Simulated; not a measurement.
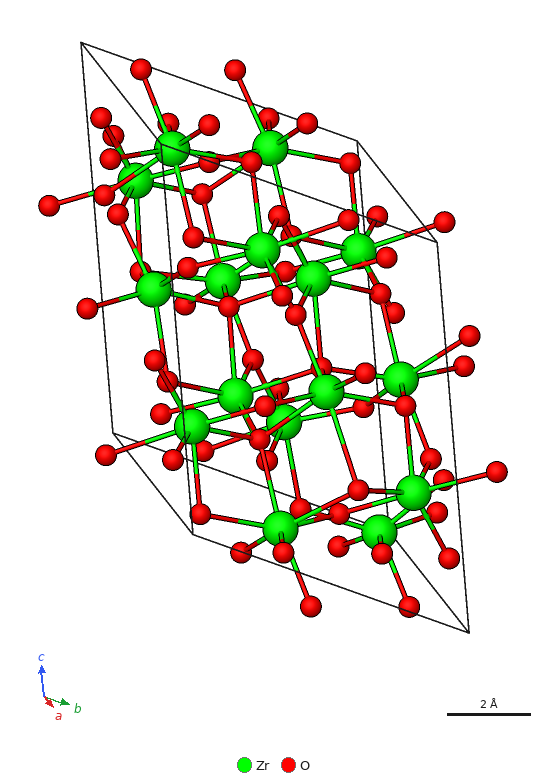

Fig. 1: The structure (ball-and-stick view of the cell of the calculation, seen slightly off an axis; bonded neighbours outside the cell are drawn too).

# Run report: Zr16O31 (charge +2), single-point calculation (part 1 of 2)

Zr16O31 (defect cell, 47 atoms in the cell, total charge +2), computed with DFT, PBEsol, plane waves, PAW, no spin polarisation.

The structure derives from a Materials Project entry. Some settings of this run were made unusual or wrong on purpose.

Output
```
band count auto-derived: 417 (N_el = 376.0; filled up to band 188; 235 by the electrons, moments and atoms)
Engine: dft, aarch64-unknown-linux-gnu
Pseudopotentials: kind: paw
Pseudopotential: Zr, paw, valence charge 12, recommended cutoff 420 eV (normal), Zr.paw
Pseudopotential: O, paw, valence charge 6, recommended cutoff 420 eV (normal), O.paw
Functional definition: PBEsol
  exchange = pbesol_x
  correlation = pbesol_c
Crystal: 47 atoms, lattice volume = 558.120 Å³
Basis set: ecut = 420 eV, 10901 PW (Γ), exchange–correlation on 120×120×128 points (8 copies of the dense FFT grid, shifted against one another)
Bands: 417, of which v1, the nominal top of the filled ones, is band 188 counted from 1 (187 counted from 0)
Symmetry: 1 space group operations
Space group: P1 (ITA 1), of the structure as read, at distance tolerance 8.2e-5 Å
k-points: 4 of 8 (time reversal used)
Non-local potential: Zr, projectors of the file, l = 0: 3, l = 1: 2, l = 2: 2, l = 3: 2
Non-local potential: O, projectors of the file, l = 0: 2, l = 1: 2, l = 2: 1
PAW form: soft (Blöchl's): semilocal exchange-correlation on the pseudo side does not see the compensation charge
PAW frozen core: Zr, regenerated for the run's functional, and the local potential with it (the file was generated under x = pbe(κ = 0.804, μ = 0.2195149727645171), c = pbe(β = 0.06672455060314922))
PAW frozen core: O, regenerated for the run's functional, and the local potential with it (the file was generated under x = pbe(κ = 0.804, μ = 0.2195149727645171), c = pbe(β = 0.06672455060314922))
PAW one-centre angular grid: Zr, 590 points (default); XC on 64 Gauss nodes
PAW one-centre angular grid: O, 110 points (default); XC on 64 Gauss nodes
Initial density: superposition of atomic densities (neutral atoms scaled as one to the charged cell's electrons: chi_scale 0, normalization atom), corrected by the library's trained network
Initial wavefunctions: pseudopotential atomic-orbital guess
Functional: x = pbesol(κ = 0.804, μ = 0.12345679012345678), c = pbesol(β = 0.046)
SCF iter   1: F=—  HF=-83634.091061 eV  |F-HF|=—  |Δ(HF+E_count)|=         —  Δρ=9.01e-2  dr2=6.11e1  ethr=1.77e-3  ⟨swp⟩=8.0  Hψ=8889  notcnv=0
preconditioner: auto → LDOS  [metal: Δε(μ)=3.327 eV  Ē_g=25.869 eV  σ=5.000 eV  W_gap=0.36  n_scr=156 (ndim 8)  ℏωp=29.2 eV  f_vac=0.024  D(μ)=18.62/eV (n_scr^D=140)  β→1.0]
SCF iter   2: F=—  HF=-83621.077207 eV  |F-HF|=—  |Δ(HF+E_count)|=    1.30e1  Δρ=2.52e-2  dr2=1.82e0  ethr=1.77e-3  ⟨swp⟩=2.0  Hψ=2910  notcnv=0
preconditioner: auto → Kerker (q_TF=auto, 2.554 Å⁻¹)  [metal: Δε(μ)=4.859 eV  Ē_g=26.225 eV  σ=5.000 eV  W_gap=0.50  n_scr=156 (ndim 8)  ℏωp=29.2 eV  f_vac=0.008  D(μ)=15.19/eV (n_scr^D=102)  β→0.5]
SCF iter   3: F=—  HF=-83620.712313 eV  |F-HF|=—  |Δ(HF+E_count)|=   3.65e-1  Δρ=6.53e-3  dr2=2.29e-1  ethr=4.85e-4  ⟨swp⟩=3.0  Hψ=2164  notcnv=0
SCF iter   4: F=—  HF=-83620.679113 eV  |F-HF|=—  |Δ(HF+E_count)|=   3.32e-2  Δρ=1.96e-3  dr2=2.87e-2  ethr=6.10e-5  ⟨swp⟩=1.0  Hψ=1668  notcnv=0
SCF iter   5: F=—  HF=-83620.675388 eV  |F-HF|=—  |Δ(HF+E_count)|=   3.73e-3  Δρ=3.55e-4  dr2=1.67e-3  ethr=7.63e-6  ⟨swp⟩=1.0  Hψ=1668  notcnv=0
SCF iter   6: F=—  HF=-83620.675294 eV  |F-HF|=—  |Δ(HF+E_count)|=   9.32e-5  Δρ=8.52e-5  dr2=1.20e-4  ethr=4.43e-7  ⟨swp⟩=1.0  Hψ=1668  notcnv=0
SCF iter   7: F=—  HF=-83620.675285 eV  |F-HF|=—  |Δ(HF+E_count)|=   9.67e-6  Δρ=2.48e-5  dr2=1.26e-5  ethr=3.20e-8  ⟨swp⟩=1.0  Hψ=1668  notcnv=0
SCF iter   8: F=—  HF=-83620.674612 eV  |F-HF|=—  |Δ(HF+E_count)|=   6.73e-4  Δρ=8.76e-6  dr2=1.50e-6  ethr=3.36e-9  ⟨swp⟩=1.8  Hψ=1672  notcnv=0
SCF iter   9: F=—  HF=-83620.674611 eV  |F-HF|=—  |Δ(HF+E_count)|=   1.47e-7  Δρ=2.67e-6  dr2=1.41e-7  ethr=3.99e-10  ⟨swp⟩=2.0  Hψ=1972  notcnv=0
SCF iter  10: F=-83620.674611 eV  HF=-83620.674611 eV  |F-HF|=6.71e-9  |Δ(HF+E_count)|=   2.33e-9  Δρ=9.48e-7  dr2=1.62e-8  ethr=2.66e-11  ⟨swp⟩=9.2  Hψ=5351  notcnv=0
SCF 1 converged in 10 iterations: F = -83620.674611 eV  dr2 = 1.62e-8
  greatest PAW one-centre occupation: 0.996 electrons in one spin orbital (limit 2), on the Zr atom at site 9 (counted from 0), in its partial waves of l = 0
```

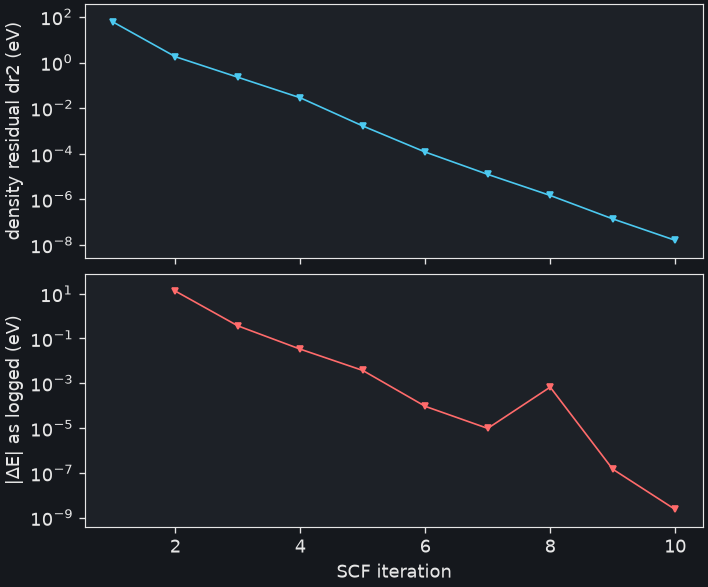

Fig. 2: Convergence of the self-consistent field: density residual dr2 and size of the energy change against the SCF iteration. The residual falls at every step.

```
SCF converged after 10 iterations
Free energy (F): -83620.674611 eV
Harris-Foulkes:  -83620.674611 eV  (|F-HF|=6.71e-9)
Internal energy: -83426.425574 eV  (E = F + TS)
E sigma→0 (E₀):  -83523.550093 eV
Entropy (-TS):   -194.249037 eV (-4132.958 meV/atom)
Fermi energy:    12.346816 eV
--- Per-component energies (eV) ---
  E_band       = -1395.751909
  E_kinetic    = 10865.561246
  E_local      = -20562.014261  (includes V_loc(G=0)·N_el)
  E_nonlocal   = 2821.197496
  E_hartree    = 6911.610410
  E_xc         = -4822.629872
  E_vxc        = -5940.425355  (∫ρ·V_xc dr)
  E_paw        = -51121.508244  (= ΣΔE_a)
  E_vpaw       = -2403.369258  (= ΣTr[D̂ρ^β])
  E_aug_tail   = 0.075444  (compensation charges beyond the density's cutoff)
  E_ewald      = -27522.463246
  E_core_change = 3.745452  (= ΣΔE_core)
  E_smearing   = -194.249037  (= −TS)
  E_closure    = -0.000000  (closes the sum)
  E_deformation_potential = 40.575462  (in the stress; not in F)
  Σ components = -83620.674611   (vs F -83620.674611, Δ=0.00e0)
--- Forces (eV/Å), atoms counted from 1 ---
  atom   1  Zr     0.41413028     0.93068832     0.14290608
  atom   2  Zr    -1.62582051     0.61107274     0.12975000
  atom   3  Zr    -2.23074463     2.08370846     0.35685823
  atom   4  Zr    -0.93932481     0.84470610    -0.37181547
  atom   5  Zr    -1.88100315    -1.66718736    -1.46184978
  atom   6  Zr    -0.71481157    -0.71813175    -0.25517385
  atom   7  Zr    -0.68448467    -0.53038114    -0.03387761
  atom   8  Zr    -0.72197284    -0.48641749    -0.22989397
  atom   9  Zr     1.19146270     0.64897241     0.15330329
  atom  10  Zr     1.88339277    -0.31434172     0.97278942
  atom  11  Zr     0.48902580     0.96488693     0.25145120
  atom  12  Zr     0.82232908     0.31395506     0.08767666
  atom  13  Zr     3.11078821     0.37330022     0.05022083
  atom  14  Zr     1.16500205    -0.19758381     0.35127071
  atom  15  Zr     0.73986877    -0.46413170     0.11288732
  atom  16  Zr     1.62507513    -1.23902625    -0.02297443
  atom  17  O      0.00929962    -0.14161089    -0.07775177
  atom  18  O     -0.96220669    -0.62132404    -0.59940294
  atom  19  O     -0.08208257    -0.07426647    -0.21694169
  atom  20  O      0.09591506     0.14428160    -0.07891369
  atom  21  O     -0.16830584     0.35043348    -0.14762562
  atom  22  O     -0.06798954    -0.08228722    -0.62584724
  atom  23  O      0.42971843    -0.29235295    -0.15954004
  atom  24  O     -0.37765156     0.51395670     0.04752134
  atom  25  O      0.55942159    -0.17482812    -0.25313214
  atom  26  O      0.34846063    -0.11768699    -0.21727394
  atom  27  O      0.69783148    -0.33893499    -0.24660742
  atom  28  O     -0.87033637    -0.20473210     0.13385535
  atom  29  O     -0.41589186     0.05009348     0.27158129
  atom  30  O     -0.78069147    -0.19081237     0.30425554
  atom  31  O     -0.34461845    -0.38729990     0.53410176
  atom  32  O      0.47088065    -0.02436240    -0.05883489
  atom  33  O      0.44295833     0.08586758    -0.29069396
  atom  34  O      0.76811722     0.07126069    -0.34784704
  atom  35  O      0.45890117     0.31133848    -0.50382035
  atom  36  O     -0.74299429     0.08331859     0.32645478
  atom  37  O     -0.39652084     0.82547375     0.29222959
  atom  38  O     -0.79023173     0.22393803     0.12346975
  atom  39  O     -0.59645348     0.24324536     0.33250334
  atom  40  O      0.69837398    -0.01985323     1.01113626
  atom  41  O      0.13502038    -0.21562589     0.11376536
  atom  42  O      0.73882726    -1.04547068    -0.33841240
  atom  43  O     -0.68536837     0.32123827     0.10368097
  atom  44  O     -0.07779650     0.21053923    -0.04853483
  atom  45  O     -1.11616969    -0.49014609    -0.18864888
  atom  46  O     -0.08056114    -0.09436154     0.03990854
  atom  47  O      0.05921960    -0.07312714     0.53184796
  max |Σ_I F_I| component: 1.24e-5 eV/Å
--- Band table (eV) ---
  k-point 0: bands = ["-35.6523", "-35.6446", "-35.6393", "-35.6228", "-35.6164", "-35.6086", "-35.6075", "-35.6015", "-35.5980", "-35.5912", ... 207 levels left out ..., "16.5824", "16.6502", "16.7138", "16.7405", "16.7911", "16.8433", "16.9043", "16.9594", "17.0001", "17.0644", "17.1568", "17.2309", "17.2659", "17.3228", "17.3973", "17.4448", "17.5806", "17.6009", "17.6999", "17.8606", "17.9048", "17.9397", "18.0128", "18.0750", "18.1755", "18.2130", "18.2908", "18.3636", "18.4027",
      "18.4959", "18.5622", "18.6412", "18.7035", "18.8066", "18.9284", "18.9871", "19.0500", "19.1469", "19.1906", "19.2472", "19.3376", "19.4236", "19.5332", "19.6153", "19.6833", "19.7275", "19.8647", "19.9067", "19.9583", "20.1009", "20.1283", "20.2367", "20.3343", "20.4195", "20.5736", "21.1124", "21.1630", "21.3032", "21.4163", "21.4690", "21.5288", "21.7223", "21.7971", "21.8278", "21.9390", "22.0277", "22.1169", "22.9091", "23.1109",
      "23.1811", "23.2894", "23.4791", "23.6232", "23.6731", "23.8185", "23.9101", "23.9929", "24.0642", "24.1939", "24.5982", "24.7620", "24.8130", "24.9855", "25.0593", "25.3787", "25.4661", "25.5359", "25.6093", "25.7928", "25.8247", "25.8949", "26.0486", "26.1897", "26.2579", "26.3827", "26.4591", "26.5325", "26.6610", "26.8013", "26.8433", "26.9213", "26.9923", "27.2262", "27.3294", "27.4318", "27.5204", "27.6155", "27.7704", "27.8528",
      "28.0047", "28.0948", "28.1586", "28.2573", "28.3642", "28.5332", "28.6039", "28.6635", "28.7404", "28.8018", "28.9080", "28.9700", "29.0688", "29.1629", "29.2091", "29.4146", "29.5383", "29.5919", "29.7150", "29.7644", "29.8968", "30.1692", "30.2188", "30.3041", "30.4080", "30.4684", "30.6071", "30.6755", "30.7520", "30.7714", "30.9204", "30.9443", "31.0498", "31.0734", "31.1369", "31.2451", "31.3118", "31.3488", "31.4539", "31.5468",
      "31.6090", "31.7995", "31.8831", "32.0003", "32.0487", "32.1709", "32.3199", "32.3946", "32.4799", "32.6123", "32.6813", "32.7120", "32.8159", "32.9053", "33.0435", "33.1642", "33.2739", "33.3481", "33.4098", "33.4928", "33.6142", "33.8127", "33.8322", "34.0076", "34.0388", "34.0943", "34.1708", "34.2190", "34.3161", "34.4387", "34.4661", "34.6255", "34.7038", "34.8254", "34.9000", "34.9789", "35.0951", "35.2186", "35.3025", "35.3684",
      "35.4689", "35.5691", "35.6198", "35.7175", "35.7531", "35.8921", "35.9966", "36.0699", "36.1487", "36.2797", "36.3327"]
```

Time and hardware: the run behind this (47 atoms in its input) took 58 s of wall time on 4 threads of Arm Neoverse V2, with a peak memory of 4.2 GiB. Launch command: `dft run input.yaml --threads 4 --pin off --max-ram 10240MiB --backend cpu --events-out ev --progress --plain --runs-dir out`. The host was shared, and the program was a development build.
